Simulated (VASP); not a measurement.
# TaN (P-62m) in VASP: core levels with PBEsol

Aim: the core levels of TaN with PBEsol.

Everything below comes from runs of VASP 6.6.1. Logs are shortened: lines on timing, memory, paths and dates and some standing lists are left out, and cuts for length are marked.

### Step 1. The crystal as given

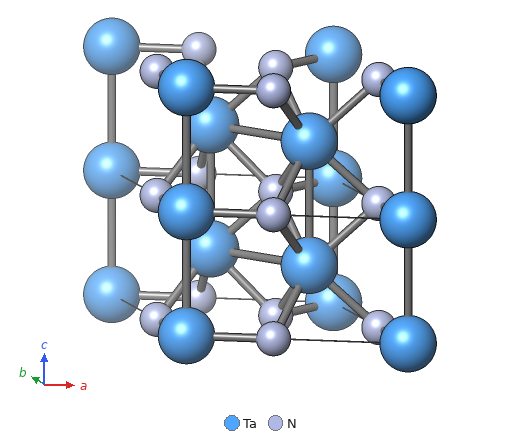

The structure, seen slightly off an axis (tantalum blue, nitrogen light blue).

### Step 2. Core levels, PBEsol, collinear spin, ferromagnetic start

The input, INCAR:

```
SYSTEM = TaN
PREC = Accurate ; ENCUT = 520
EDIFF = 1E-7 ; ISMEAR = -1
SIGMA = 0.05 ; LREAL = .FALSE.
LASPH = .TRUE. ; NELM = 100
ALGO = Normal ; ISIF = 2
LWAVE = .FALSE. ; LCHARG = .FALSE.
ISPIN = 2 ; MAGMOM = 2 2 2 0 0 0
LORBIT = 11 ; LMAXMIX = 4
GGA = PS ; ICORELEVEL = 1
```

The input, KPOINTS:

```
Automatic mesh
0
G
  7 7 11
  0 0 0
```

The input, POSCAR:

```
TaN
1.0
    5.1960000000      0.0000000000      0.0000000000
   -2.5980000000      4.4998679981      0.0000000000
    0.0000000000      0.0000000000      2.9110000000
Ta N
3 3
Direct
    0.3333333333      0.6666666667      0.5000000000
    0.6666666667      0.3333333333      0.5000000000
    0.0000000000      0.0000000000      0.0000000000
    0.3928500000      0.0000000000      0.0000000000
    0.6071500000      0.6071500000      0.0000000000
    0.0000000000      0.3928500000      0.0000000000
```

Potentials or basis: VASP PAW PBE potentials, release 64 (Ta_pv, N).

Run with:

```console
$ cat potpaw_PBE.64/Ta_pv/POTCAR potpaw_PBE.64/N/POTCAR > POTCAR
$ mpirun -np 1 vasp_std > vasp.out
```

OUTCAR:

```text
SYSTEM = TaN
   PREC = Accurate
   ENCUT = 520
   EDIFF = 1E-7
   ISMEAR = -1
   LREAL = .FALSE.
   LASPH = .TRUE.
   NELM = 100
   ISIF = 2
   ISPIN = 2
   LORBIT = 11
   GGA = PS

 ion  position               nearest neighbor table
   1  0.333  0.667  0.500-   4 2.16   4 2.16   6 2.16   6 2.16   5 2.16   5 2.16   2 3.00   2 3.00
                             2 3.00   3 3.33   3 3.33   3 3.33   3 3.33   3 3.33   3 3.33
   2  0.667  0.333  0.500-   6 2.16   6 2.16   4 2.16   4 2.16   5 2.16   5 2.16   1 3.00   1 3.00
                             1 3.00   3 3.33   3 3.33   3 3.33   3 3.33   3 3.33   3 3.33
   3  0.000  0.000  0.000-   4 2.04   5 2.04   6 2.04   2 3.33   1 3.33   1 3.33   2 3.33   2 3.33
                             2 3.33   1 3.33   1 3.33   2 3.33   2 3.33   1 3.33   1 3.33
   4  0.393  0.000  0.000-   3 2.04   1 2.16   1 2.16   2 2.16   2 2.16
   5  0.607  0.607  0.000-   3 2.04   1 2.16   1 2.16   2 2.16   2 2.16
   6  0.000  0.393  0.000-   3 2.04   2 2.16   2 2.16   1 2.16   1 2.16

  LATTYP: Found a hexagonal cell.
 ALAT       =     5.1960000000
 C/A-ratio  =     0.5602386451

  Lattice vectors:

 A1 = (   5.1960000000,   0.0000000000,   0.0000000000)
 A2 = (  -2.5980000000,   4.4998679981,   0.0000000000)
 A3 = (   0.0000000000,   0.0000000000,   2.9110000000)

Analysis of symmetry for initial positions (statically):
=====================================================================
 Subroutine PRICEL returns:
 Original cell was already a primitive cell.

 Routine SETGRP: Setting up the symmetry group for a
 hexagonal supercell.

 Subroutine GETGRP returns: Found 12 space group operations
 (whereof 12 operations were pure point group operations)
 out of a pool of 24 trial point group operations.

The static configuration has the point symmetry D_3h.

Analysis of symmetry for dynamics (positions and initial velocities):
=====================================================================
 Subroutine PRICEL returns:
 Original cell was already a primitive cell.

 Routine SETGRP: Setting up the symmetry group for a
 hexagonal supercell.

 Subroutine GETGRP returns: Found 12 space group operations
 (whereof 12 operations were pure point group operations)
 out of a pool of 24 trial point group operations.

The dynamic configuration has the point symmetry D_3h.

Analysis of structural, dynamic, and magnetic symmetry:
=====================================================================
 Subroutine PRICEL returns:
 Original cell was already a primitive cell.

 Routine SETGRP: Setting up the symmetry group for a
 hexagonal supercell.

[... 168 lines left out ...]
       3d  -1716.2388  4s   -528.5193  4p   -388.8365  4d   -210.2276  4f    -12.8670
       5s    -61.0727
   3-  1s -67330.5119  2s -11556.2747  2p -10123.4512  3s  -2637.8121  3p  -2211.8544
       3d  -1715.5877  4s   -527.8820  4p   -388.2004  4d   -209.5924  4f    -12.2366
       5s    -60.4630
   4-  1s   -370.0335
   5-  1s   -370.0335
   6-  1s   -370.0335

 E-fermi :   8.1902     XC(G=0): -13.1611

 val. band max:        8.0950511793   @ k =   0.2857   0.0000   0.4545
 cond. band min:       8.1969337559   @ k =   0.1429   0.1429   0.4545
 fundamental gap:      0.1018825765
 Fermi energy:         8.1901907650

 spin component 1

 k-point     1 :       0.0000    0.0000    0.0000
  band No.  band energies     occupation
      1     -28.0006      1.00000
      2     -28.0006      1.00000
      3     -27.6472      1.00000
      4     -27.6472      1.00000
      5     -27.4741      1.00000
      6     -27.3660      1.00000
[... 264 lines left out ...]
 k-point     9 :       0.0000    0.0000    0.0909
  band No.  band energies     occupation
      1     -27.9889      1.00000
      2     -27.9889      1.00000
      3     -27.6349      1.00000

 Fermi energy:         8.1901907650

 spin component 2

 k-point     1 :       0.0000    0.0000    0.0000
  band No.  band energies     occupation
      1     -28.0006      1.00000
      2     -28.0006      1.00000
      3     -27.6472      1.00000
      4     -27.6472      1.00000
      5     -27.4741      1.00000
      6     -27.3660      1.00000
[... 805 lines left out ...]
     30      11.2904      0.00000
     31      11.4308      0.00000

 [... further k-points ...]

------------------------ aborting loop because EDIFF is reached ----------------------------------------

  FORCE on cell =-STRESS in cart. coord.  units (eV):
  Direction    XX          YY          ZZ          XY          YZ          ZX
  --------------------------------------------------------------------------------------
  -------------------------------------------------------------------------------------
  Total       -0.9806200     -0.9806200     -1.8151194      0.0000000      0.0000000      0.0000000
  in kB      -23.0834229    -23.0834229    -42.7272224      0.0000000      0.0000000      0.0000000
  external PRESSURE =     -29.6313560 kB  Pullay stress =       0.0000000 kB

 VOLUME and BASIS-vectors are now :
 -----------------------------------------------------------------------------
  energy-cutoff  :      520.00
  volume of cell :       68.06
      direct lattice vectors                 reciprocal lattice vectors
     5.196000000  0.000000000  0.000000000     0.192455735  0.111114371  0.000000000
    -2.598000000  4.499867998  0.000000000     0.000000000  0.222228741  0.000000000
     0.000000000  0.000000000  2.911000000     0.000000000  0.000000000  0.343524562

 POSITION                                       TOTAL-FORCE (eV/Angst)
 -----------------------------------------------------------------------------------
     -0.00000      2.99991      1.45550        -0.000000      0.000000     -0.000000
      2.59800      1.49996      1.45550        -0.000000      0.000000     -0.000000
      0.00000      0.00000      0.00000        -0.000000      0.000000     -0.000000
      2.04125      0.00000      0.00000         0.026785      0.000000      0.000000
      1.57738      2.73209      0.00000        -0.013392     -0.023196     -0.000000
     -1.02062      1.76777      0.00000        -0.013392      0.023196     -0.000000
 -----------------------------------------------------------------------------------
    total drift:                               -0.000002     -0.000003      0.000000

  FREE ENERGIE OF THE ION-ELECTRON SYSTEM (eV)
  ---------------------------------------------------
  free  energy   TOTEN  =       -71.4477849613 eV

  energy  without entropy=      -71.4426798141  energy(sigma->0) =      -71.44523239

 total charge

# of ion       s       p       d       tot
------------------------------------------
    1        0.295   6.267   2.394   8.956
    2        0.295   6.267   2.394   8.956
    3        0.335   6.224   2.424   8.982
    4        1.232   2.551   0.000   3.783
    5        1.232   2.551   0.000   3.783
    6        1.232   2.551   0.000   3.783
--------------------------------------------------
tot          4.620  26.410   7.212  38.242

 magnetization (x)

# of ion       s       p       d       tot
------------------------------------------
    1        0.000   0.000  -0.000   0.000
    2        0.000   0.000  -0.000   0.000
    3        0.000   0.000  -0.000  -0.000
    4       -0.000  -0.000   0.000  -0.000
    5       -0.000  -0.000   0.000  -0.000
    6       -0.000  -0.000   0.000  -0.000
--------------------------------------------------
tot          0.000   0.000  -0.000  -0.000
```

stdout:

```text
POSCAR found type information on POSCAR TaN
 POSCAR found :  2 types and       6 ions
 scaLAPACK will be used
 -----------------------------------------------------------------------------
|                                                                             |
|                                                                             |
|     You enforced a specific xc type in the INCAR file but a different       |
|     I HOPE YOU KNOW WHAT YOU ARE DOING!                                     |
|                                                                             |
 -----------------------------------------------------------------------------

 LDA part: xc-table for (Slater+PW92), standard interpolation
 POSCAR, INCAR and KPOINTS ok, starting setup
 FFT: planning ... GRIDC
 FFT: planning ... GRID_SOFT
 FFT: planning ... GRID
 WAVECAR not read
 entering main loop
```

Run time: 4.6 min. Hardware: 1 thread of AMD EPYC 7R13 (Zen 3), shared host; peak memory 0.28 GiB.

Results:

* Free energy: -71.4478 eV
* Pressure: -3.0 GPa
* Largest force: 0.027 eV/Å
* Band gap on the k mesh: none (metal or under the smearing width)
* Net moment: 0.00 μB per cell
* Valence electrons inside the program's atomic spheres: Ta 8.96, 8.98; N 3.78

Forces in eV/Å, atoms in the order of the input:
```
Ta   0.000  0.000  0.000
Ta   0.000  0.000  0.000
Ta   0.000  0.000  0.000
N    0.027  0.000  0.000
N   -0.013 -0.023  0.000
N   -0.013  0.023  0.000
```

Stress tensor (GPa, compression positive):
```
-2.31  0.00  0.00
 0.00 -2.31  0.00
 0.00  0.00 -4.27
```

Core levels (eV, on the scale of the bands):
```
atom                                                                                                                          levels
1 Ta  1s -67331.2, 2s -11556.9, 2p -10124.1, 3s -2638.5, 3p -2212.5, 3d -1716.2, 4s -528.5, 4p -388.8, 4d -210.2, 4f -12.9, 5s -61.1
2 Ta  1s -67331.2, 2s -11556.9, 2p -10124.1, 3s -2638.5, 3p -2212.5, 3d -1716.2, 4s -528.5, 4p -388.8, 4d -210.2, 4f -12.9, 5s -61.1
3 Ta  1s -67330.5, 2s -11556.3, 2p -10123.5, 3s -2637.8, 3p -2211.9, 3d -1715.6, 4s -527.9, 4p -388.2, 4d -209.6, 4f -12.2, 5s -60.5
 4 N                                                                                                                       1s -370.0
 5 N                                                                                                                       1s -370.0
 6 N                                                                                                                       1s -370.0
```

Caveat: the PAW data sets were made with another functional, which shifts forces and pressure a little. Spin-orbit coupling is left out, which matters for the levels of Ta.
